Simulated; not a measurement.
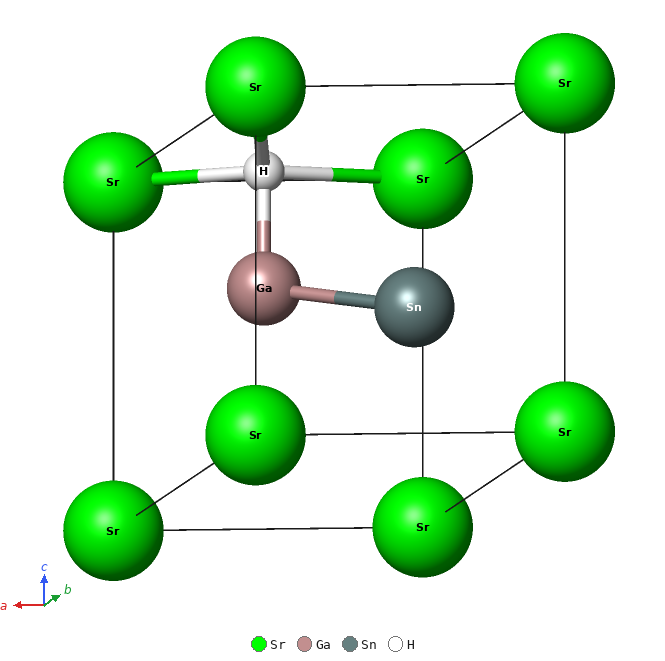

Ball-and-stick drawing of the structure, looking from a general direction. Thin lines show the simulation cell, with boundary atoms drawn in all their periodic places.

Full input:
```yaml
crystal:
  lattice:
    - [4.4829020427, 0.0, 0.0]
    - [-2.2414510213, 3.8823070516, 0.2183797717]
    - [0.0, 0.292005, 5.1912]
  atoms:
    - { symbol: Sr, position: [0.0, 0.0, 0.0] }
    - { symbol: Ga, position: [0.6666666667, 0.3333333333, 0.6006] }
    - { symbol: Sn, position: [0.3333333333, 0.6666666667, 0.4521] }
    - { symbol: H, position: [0.6666666667, 0.3333333333, 0.9366] }
basis:
  ecutwfc: 500
kpoints:
  mp_grid: { grid: [6, 6, 6] }
hamiltonian:
  xc: r2scan
scf:
  occupations: { method: gaussian, width: 0.05 }
output:
  forces: true
  stress: true
  eigenvalues: true
  write_density: true
  write_potential: true
  elf: true
  volumetric_format: npy
```
Run as:
```sh
dft run input.yaml --threads 1 --pin off --max-ram 2560MiB --backend cpu --events-out ev --progress --plain --runs-dir out
```

Level of theory and settings: unnamed code, DFT r2SCAN, scalar-relativistic, plane waves, PAW, a 500 eV plane-wave basis, a 6×6×6 k-point grid, Gaussian smearing of 0.05 eV, no spin polarisation.

> What is the band gap, if any?

A semiconductor at this level, with a gap of 0.25 eV on the k-mesh (the true edges may lie between mesh points, so the gap can be somewhat smaller).

> State the hydrostatic pressure.

The computed pressure is -0.6 GPa (stretched: it would shrink). The stress isn't hydrostatic: its largest component is 3.7 GPa in size.

The model was built from a structure as deposited in the Crystallography Open Database. The cell was then strained or its atoms displaced on purpose. An electronic-structure calculation with the program was run on it.

Time and hardware: the r2SCAN single point behind this (4 atoms in its input) took 52 s of wall time on one thread of Arm Neoverse V1, with a peak memory of 0.59 GiB. The host was shared with other jobs. The program was a development build.
